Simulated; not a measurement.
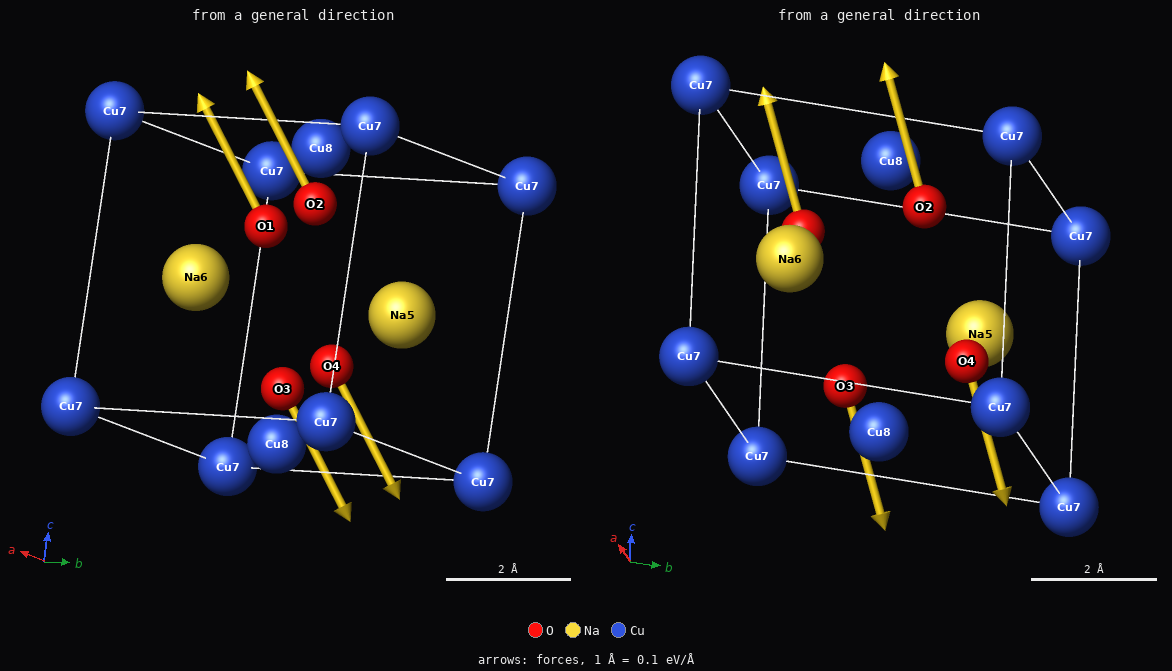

The crystal in a spheres-only representation, seen from two general directions. The cell (the run's own, in a reduced setting) is outlined; an atom on or near a face, edge or corner is repeated at each equivalent position. The arrows are the computed forces on the atoms.

System: NaCuO₂. Results below were computed with DFT, PAW plane waves, r2SCAN; the settings were wavefunction cutoff 500 eV, k-points about 0.33 Å⁻¹ apart, Fermi-Dirac smearing of 0.1 eV, collinear spins.

### Are the atoms in equilibrium?

No. The atoms still feel forces of up to about 0.21 eV/Å, far above a usual threshold of 0.01 to 0.03 eV/Å.

### Find the atom with the largest force.

All O atoms, about 0.21 eV/Å.

The picture shows a structure as deposited in the Crystallography Open Database, scaled to 96.5 % of the listed volume; the geometry isn't optimised. It was the input of a calculation with the program.

The run behind this (8 atoms in its input) took 2.2 min of wall time on one thread (processor not recorded). The program was a development build.
